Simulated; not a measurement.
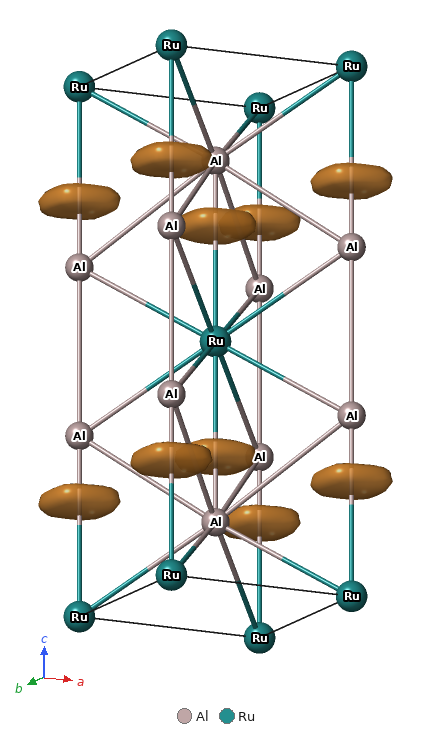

*Al₂Ru. Isosurface of the electron localisation function at 0.65 (orange), seen at an oblique angle. Only the valence region is drawn (cores and ρ < 0.01 e/Å³ removed). Sticks mark near contacts.*

Space group I4/mmm; a cell that goes back to a database of computed crystals (as listed there, or changed since), not necessarily the ambient phase; computed without spin polarisation.

The calculation used an electronic-structure code, DFT PBEsol, scalar-relativistic, plane waves, PAW.

Core electrons are frozen (PAW), and the valence fields are smoothed inside the atomic spheres.

The calculation's input:

```
crystal:
  lattice:
    - [-1.5606788823, 1.5606788823, 4.2115520751]
    - [1.5606788823, -1.5606788823, 4.2115520751]
    - [1.5606788823, 1.5606788823, -4.2115520751]
  atoms:
    - { symbol: Al, position: [0.6590760825, 0.6590760825, 0.0] }
    - { symbol: Al, position: [0.3409239175, 0.3409239175, 0.0] }
    - { symbol: Ru, position: [0.0, 0.0, 0.0] }
basis:
  ecutwfc: 420
kpoints:
  mp_grid: { grid: [18, 18, 18] }
hamiltonian:
  xc: pbesol
scf:
  occupations: { method: fermi_dirac, width: 0.15 }
output:
  forces: true
  stress: true
  eigenvalues: true
  write_density: true
  write_potential: true
  elf: true
  volumetric_format: npy
relax:
  adjacent_minimum: "off"
  f_tol: 0.001
  max_steps: 60
  cell: { stress_tol: 0.01 }
```

Launched as:

```sh
dft run input.yaml --threads 1 --pin off --max-ram 3072MiB --backend cpu --events-out ev --progress --plain --runs-dir out
```

Below, planes, directions and counts refer to the conventional cell (a = 3.12 Å, b = 3.12 Å, c = 8.41 Å, α = 90.00°, β = 90.00°, γ = 90.00°).

The fields are those of the run's last geometry, not of the input's.

Where are the electrons localised?

Answer. The surface consists of four lobes of the valence shell of Al pointing towards Ru (polar bonds), counted in one cell of 6 atoms. Regions shared between cells count once. Along the contacts the grid gives the following. Al–Ru (2.58 Å): the ELF is about 0.40 at the midpoint. Al–Al (2.67 Å): the ELF is about 0.50 at the midpoint.

Cost: a run of the PBEsol cell relaxation behind this (3 atoms in its input) needed 91 s of wall time on one thread of AMD EPYC 7R43 (Zen 3), with a peak memory of 0.62 GiB. The host was shared, so the time is rough. The program was a development build.
